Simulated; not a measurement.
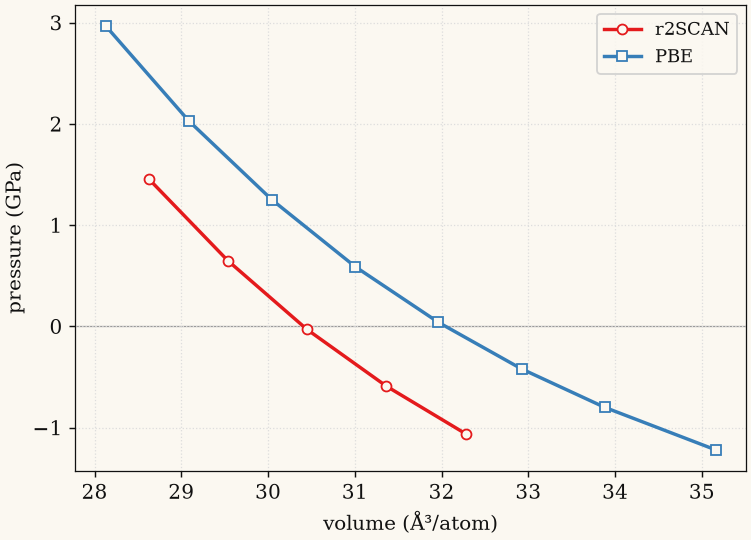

Plotted: pressure against volume, with one curve for each functional, for RbCl (space group Pm-3m).

Calculation: third-order Birch-Murnaghan fit to density functional energies at scaled volumes of the given relaxed cell, shape and atoms relaxed at each volume (as far as symmetry leaves them free); energies count from the fitted minimum; plane waves with PAW datasets, Γ-centred k mesh. All runs: no spin polarisation.

```json
{"setting": "k mesh", "value": "6×6×6"}
{"setting": "occupations", "value": "Gaussian"}
{"setting": "smearing width", "value": "0.02 eV"}
```

Settings that differ: r2SCAN: wave cutoff 500 eV; PBE: wave cutoff 420 eV.

Q: Order the curves by fitted equilibrium volume, smallest first.

A: r2SCAN 30.41, PBE 32.04 Å³/atom.

Q: Order the curves by fitted bulk modulus, smallest first.

A: PBE 16.5, r2SCAN 20.6 GPa.

Cost: 13 of the runs behind this (inputs of 2 atoms) took 1.1 to 7.3 s of wall time each (median 1.4 s), on one thread of Arm Neoverse V1 or Arm Neoverse V2. The hosts were shared, so the times are rough. The program was a development build.
